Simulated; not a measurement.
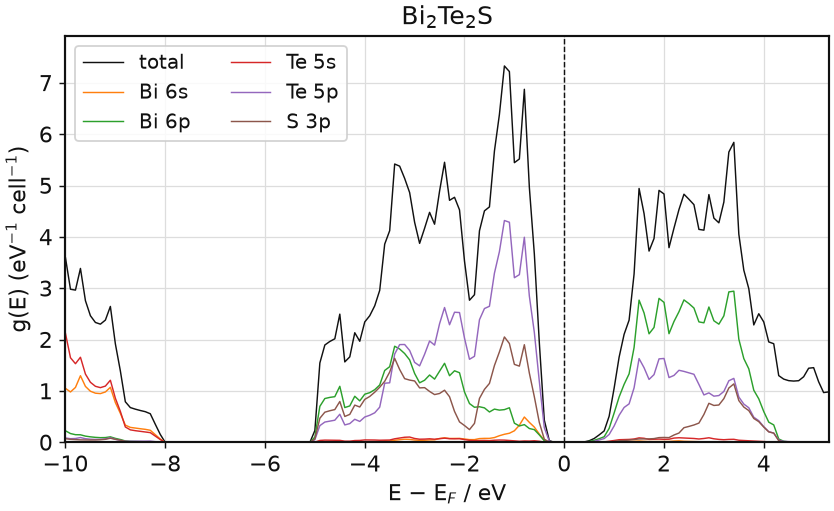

Describe the figure.

Density of states of Bi2Te2S, space group R-3m (No. 166), 5 atoms in the cell. Method: DFT PBE, scalar-relativistic, plane waves, PAW, no spin polarisation, 12×12×12 k mesh, 420 eV cutoff, Gaussian smearing of 0.02 eV. Energies are counted from the Fermi level. The partial curves are projected on Löwdin-orthogonalised atomic shells.

There is a gap; over the k points computed it is 0.62 eV. By projected weight, the top eV of the valence band is Te 5p (60 %) and S 3p (25 %); the bottom eV of the conduction band is Bi 6p (55 %) and Te 5p (35 %). The upper group of valence states starts about 4.7 eV under the valence-band top (which lies at −0.3 eV on this axis), with a gap beneath it; it holds about 18 electrons a cell. The tallest peak in the window is at −1.2 eV; by projected weight it is Te 5p (60 %) and S 3p (30 %).

Spin-orbit coupling is left out, which matters for Bi and Te.

Cost: the PBE single point behind this (5 atoms in its input) took 3.9 min on one thread of Intel Xeon Platinum 8488C (Sapphire Rapids), with a peak memory of 2.4 GiB. The host was shared, and the program was a development build.
